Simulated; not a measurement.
```xyz
6
Lattice="-3.4648 0.0000 0.0000 0.0000 0.0000 13.4999 1.7324 3.0006 0.0000" Properties=species:S:1:pos:R:3 pbc="T T T"
Te   -0.2109    2.0004    5.2163
Te   -1.5215    1.0002    8.2835
Te   -1.5214    1.0002   11.9655
Te   -0.2110    2.0004    1.5344
W     0.2117    2.0004   10.1246
W    -1.9441    1.0002    3.3752
```

Space group P2₁/m; a point of a scan over the structure, not its minimum; a structure from a database of computed crystals, not necessarily the ambient phase; changed on purpose from its base cell (mode 4 frozen in at -0.210 Å, equal normal strain along x, y and z +0.0083); not relaxed (largest force 0.5 eV/Å); computed pressure about −3 GPa in this cell; PAW files of the earlier set (soft_1).

Method: DFT PBEsol+D3(BJ), scalar-relativistic, plane waves, PAW.

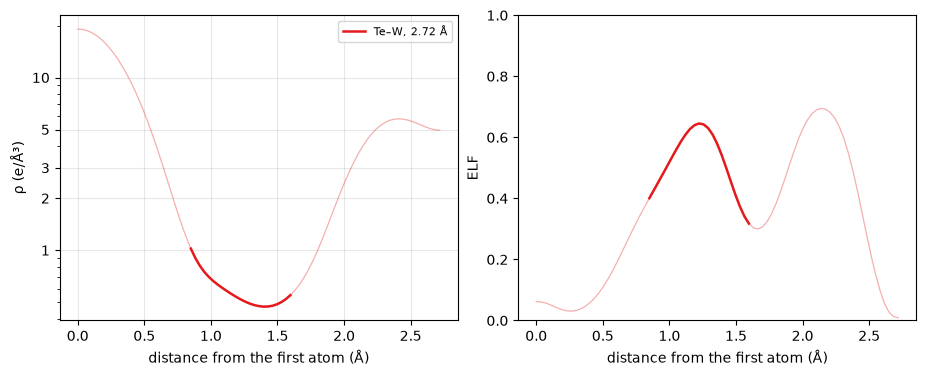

Te$_{2}$W. Valence pseudo-density and ELF along straight lines between neighbouring atoms. Thin, pale parts lie inside the atomic spheres.

In a PAW calculation such maps are meaningful between the atoms, not at the nuclei.

> What can be read from the curves?

Te–W (2.72 Å): ρ is about 0.47 e/Å³ halfway; the ELF is about 0.60 at the midpoint.

The PBEsol+D3(BJ) single point behind this (6 atoms in its input) needed 10 s of wall time on 2 threads of Intel Xeon 6975P-C (Granite Rapids), with a peak memory of 0.72 GiB. Command: `dft run input.yaml --threads 2 --pin off --max-ram 4096MiB --backend cpu --events-out ev --progress --plain --runs-dir out`. The host was shared, so the time is rough. The program was a development build.
